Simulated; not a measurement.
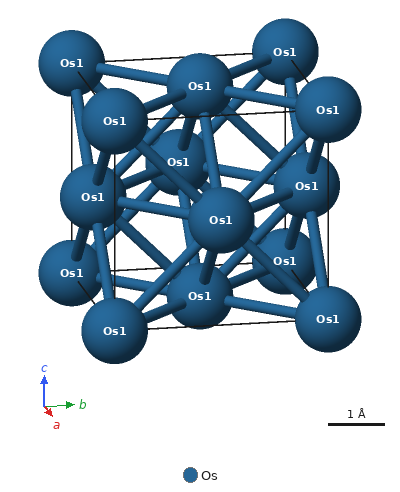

Figure 1. The structure (ball-and-stick view of the cell 4 times as large as that of the calculation, set on its symmetry axes, seen at an oblique angle; atoms are numbered from 1 in the order of the input). An atom can appear more than once, as a periodic image. Near neighbours in the periodic cell (some may lie outside the picture): Os has 12 Os at 2.75 Å.

## Two runs on Os

System: Os (Fm-3m, 1 atom in the cell).
Method of run 1: DFT PBEsol, scalar-relativistic, plane waves, PAW, no spin polarisation.

The structure derives from an entry of the Crystallography Open Database. Text and figures count atoms from 1; the logs count them from 0 in places.

Input, run 1:
```yaml
crystal:
  lattice:
    - [0.0, 1.945, 1.945]
    - [1.945, 0.0, 1.945]
    - [1.945, 1.945, 0.0]
  atoms:
    - { symbol: Os, position: [0.0, 0.0, 0.0] }
basis:
  ecutwfc: 420
kpoints:
  mp_grid: { grid: [24, 24, 24] }
hamiltonian:
  xc: pbesol
scf:
  occupations: { method: gaussian, width: 0.15 }
output:
  forces: true
  stress: true
  eigenvalues: true
  write_density: true
  write_potential: true
  elf: true
  volumetric_format: npy
```

Launched with:
```bash
dft run input.yaml --threads 1 --pin off --max-ram 2560MiB --backend cpu --events-out ev --progress --plain --runs-dir out
```

Hardware: 1 thread of Arm Neoverse V1, 24 GiB of memory available, shared host.

Output, shortened to warnings, some set-up lines, iterations and results (run 1):
```
Basis set: ecut = 420 eV, 283 PW (Γ), exchange–correlation on 40×40×40 points (8 copies of the dense FFT grid, shifted against one another)
Symmetry: 48 space group operations
k-points: 413 of 13824
Initial density: superposition of atomic densities (neutral atoms: chi_scale 0, normalization atom), corrected by the library's trained network
[...]
SCF iter   1: F=—  HF=-11250.869086 eV  |F-HF|=—  |Δ(HF+E_count)|=         —  Δρ=6.49e-3  dr2=1.50e-3  ethr=1.77e-3  ⟨swp⟩=5.0  Hψ=24891  notcnv=0
SCF iter   2: F=—  HF=-11250.868456 eV  |F-HF|=—  |Δ(HF+E_count)|=   6.30e-4  Δρ=3.05e-3  dr2=2.28e-4  ethr=9.37e-6  ⟨swp⟩=2.3  Hψ=10170  notcnv=0
SCF iter   3: F=—  HF=-11250.868605 eV  |F-HF|=—  |Δ(HF+E_count)|=   1.49e-4  Δρ=5.82e-4  dr2=8.10e-6  ethr=1.42e-6  ⟨swp⟩=1.0  Hψ=4908  notcnv=0
SCF iter   4: F=—  HF=-11250.868610 eV  |F-HF|=—  |Δ(HF+E_count)|=   4.79e-6  Δρ=5.11e-5  dr2=9.34e-8  ethr=5.06e-8  ⟨swp⟩=1.9  Hψ=6455  notcnv=0
SCF iter   5: F=-11250.868610 eV  HF=-11250.868610 eV  |F-HF|=1.70e-9  |Δ(HF+E_count)|=   6.79e-8  Δρ=4.71e-6  dr2=2.39e-9  ethr=5.84e-10  ⟨swp⟩=2.1  Hψ=7810  notcnv=0
SCF iter   6: F=-11250.868610 eV  HF=-11250.868610 eV  |F-HF|=3.64e-12  |Δ(HF+E_count)|=  8.08e-10  Δρ=6.61e-7  dr2=9.62e-12  ethr=1.49e-11  ⟨swp⟩=4.2  Hψ=23912  notcnv=0
SCF 1 converged in 6 iterations: F = -11250.868610 eV  dr2 = 9.62e-12
SCF converged after 6 iterations
Free energy (F): -11250.868610 eV
Harris-Foulkes:  -11250.868610 eV  (|F-HF|=3.64e-12)
Internal energy: -11250.857273 eV  (E = F + TS)
E sigma→0 (E₀):  -11250.862941 eV
Entropy (-TS):   -0.011337 eV (-11.337 meV/atom)
Fermi energy:    24.187532 eV
--- Per-component energies (eV) ---
  E_band       = -89.353447
  E_kinetic    = 560.056875
  E_local      = -835.328115  (includes V_loc(G=0)·N_el)
  E_nonlocal   = 0.926063
  E_hartree    = 339.670337
  E_xc         = -264.416158
  E_vxc        = -282.685298  (∫ρ·V_xc dr)
  E_paw        = -8879.620871  (= ΣΔE_a)
  E_vpaw       = -211.663548  (= ΣTr[D̂ρ^β])
  E_aug_tail   = -0.000092  (compensation charges beyond the density's cutoff)
  E_ewald      = -2172.393244
  E_core_change = 0.247933  (= ΣΔE_core)
  E_smearing   = -0.011337  (= −TS)
  E_closure    = -0.000000  (closes the sum)
  Σ components = -11250.868610   (vs F -11250.868610, Δ=0.00e0)
--- Forces (eV/Å), atoms counted from 1 ---
  atom   1  Os    -0.00000000    -0.00000000     0.00000000
  max |Σ_I F_I| component: 4.11e-32 eV/Å
--- Stress (GPa, compression-positive) ---
      -20.088896      -0.000000      -0.000000
       -0.000000     -20.088896      -0.000000
        0.000000      -0.000000     -20.088896
  P = ⅓ Tr σ = -20.0889 GPa (-200.889 kbar)
```

The input of run 2 differs as follows (lines with − go, lines with + come):
```diff
-  mp_grid: { grid: [24, 24, 24] }
+  mp_grid: { grid: [20, 20, 20] }
-  write_density: true
-  write_potential: true
-  elf: true
-  volumetric_format: npy
```

How does run 2 compare with run 1?

The free energy of run 2 is 1.0 meV per atom higher, which measures how much it depends on this numerical setting. The number of SCF iterations is the same. The irreducible k-points go from 413 to 256. On the same kind of shared host run 2 took about 0.47 times as long.

Output, shortened to warnings, some set-up lines, iterations and results (run 2):
```
Basis set: ecut = 420 eV, 283 PW (Γ), exchange–correlation on 40×40×40 points (8 copies of the dense FFT grid, shifted against one another)
Symmetry: 48 space group operations
k-points: 256 of 8000
Initial density: superposition of atomic densities (neutral atoms: chi_scale 0, normalization atom), corrected by the library's trained network
[...]
SCF iter   1: F=—  HF=-11250.868029 eV  |F-HF|=—  |Δ(HF+E_count)|=         —  Δρ=5.88e-3  dr2=1.18e-3  ethr=1.77e-3  ⟨swp⟩=5.0  Hψ=15397  notcnv=0
SCF iter   2: F=—  HF=-11250.867488 eV  |F-HF|=—  |Δ(HF+E_count)|=   5.41e-4  Δρ=2.79e-3  dr2=1.80e-4  ethr=7.37e-6  ⟨swp⟩=2.3  Hψ=6387  notcnv=0
SCF iter   3: F=—  HF=-11250.867652 eV  |F-HF|=—  |Δ(HF+E_count)|=   1.63e-4  Δρ=5.48e-4  dr2=6.78e-6  ethr=1.13e-6  ⟨swp⟩=1.0  Hψ=3041  notcnv=0
SCF iter   4: F=—  HF=-11250.867656 eV  |F-HF|=—  |Δ(HF+E_count)|=   4.76e-6  Δρ=3.97e-5  dr2=5.03e-8  ethr=4.24e-8  ⟨swp⟩=1.7  Hψ=3734  notcnv=0
SCF iter   5: F=-11250.867656 eV  HF=-11250.867656 eV  |F-HF|=5.28e-11  |Δ(HF+E_count)|=   3.82e-8  Δρ=2.11e-6  dr2=1.40e-10  ethr=3.14e-10  ⟨swp⟩=2.1  Hψ=4731  notcnv=0
SCF iter   6: F=-11250.867656 eV  HF=-11250.867656 eV  |F-HF|=9.09e-12  |Δ(HF+E_count)|=  7.64e-11  Δρ=1.85e-7  dr2=1.55e-12  ethr=1.00e-12  ⟨swp⟩=1.2  Hψ=9508  notcnv=0
SCF 1 converged in 6 iterations: F = -11250.867656 eV  dr2 = 1.55e-12
SCF converged after 6 iterations
Free energy (F): -11250.867656 eV
Harris-Foulkes:  -11250.867656 eV  (|F-HF|=9.09e-12)
Internal energy: -11250.855647 eV  (E = F + TS)
E sigma→0 (E₀):  -11250.861652 eV
Entropy (-TS):   -0.012009 eV (-12.009 meV/atom)
Fermi energy:    24.222422 eV
--- Per-component energies (eV) ---
  E_band       = -89.315032
  E_kinetic    = 560.089094
  E_local      = -835.395896  (includes V_loc(G=0)·N_el)
  E_nonlocal   = 0.931312
  E_hartree    = 339.710710
  E_xc         = -264.419869
  E_vxc        = -282.690082  (∫ρ·V_xc dr)
  E_paw        = -8879.625594  (= ΣΔE_a)
  E_vpaw       = -211.670828  (= ΣTr[D̂ρ^β])
  E_aug_tail   = -0.000092  (compensation charges beyond the density's cutoff)
  E_ewald      = -2172.393244
  E_core_change = 0.247933  (= ΣΔE_core)
  E_smearing   = -0.012009  (= −TS)
  E_closure    = 0.000000  (closes the sum)
  Σ components = -11250.867656   (vs F -11250.867656, Δ=0.00e0)
--- Forces (eV/Å), atoms counted from 1 ---
  atom   1  Os    -0.00000000    -0.00000000    -0.00000000
  max |Σ_I F_I| component: 3.29e-32 eV/Å
--- Stress (GPa, compression-positive) ---
      -20.082486      -0.000000      -0.000000
       -0.000000     -20.082486      -0.000000
       -0.000000       0.000000     -20.082486
  P = ⅓ Tr σ = -20.0825 GPa (-200.825 kbar)
```

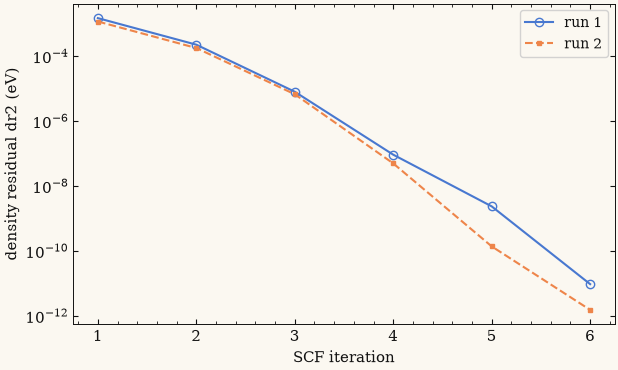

Figure 2. Convergence of the two runs: density residual dr2 against the SCF iteration. Run 1 takes 6 iterations in all, and run 2 takes 6.

The two runs side by side:

| quantity | run 1 | run 2 |
| --- | --- | --- |
| outcome | converged | converged |
| free energy per atom (eV) | −11250.8686 | −11250.8677 |
| energy per atom, smearing taken to zero (eV) | −11250.8629 | −11250.8617 |
| gap on the mesh (eV) | 0.00 | 0.00 |
| pressure (GPa) | −20.09 | −20.08 |
| largest force (eV/Å) | 0.000 | 0.000 |
| SCF iterations | 6 | 6 |
| irreducible k-points | 413 | 256 |
| plane waves at Γ | 283 | 283 |
| wall time (shared host) | 5.8 s | 2.8 s |

For both runs: Spin–orbit coupling is left out, which matters for Os. The cell is under a tension of 20 GPa at this level, so it is not at its equilibrium volume.
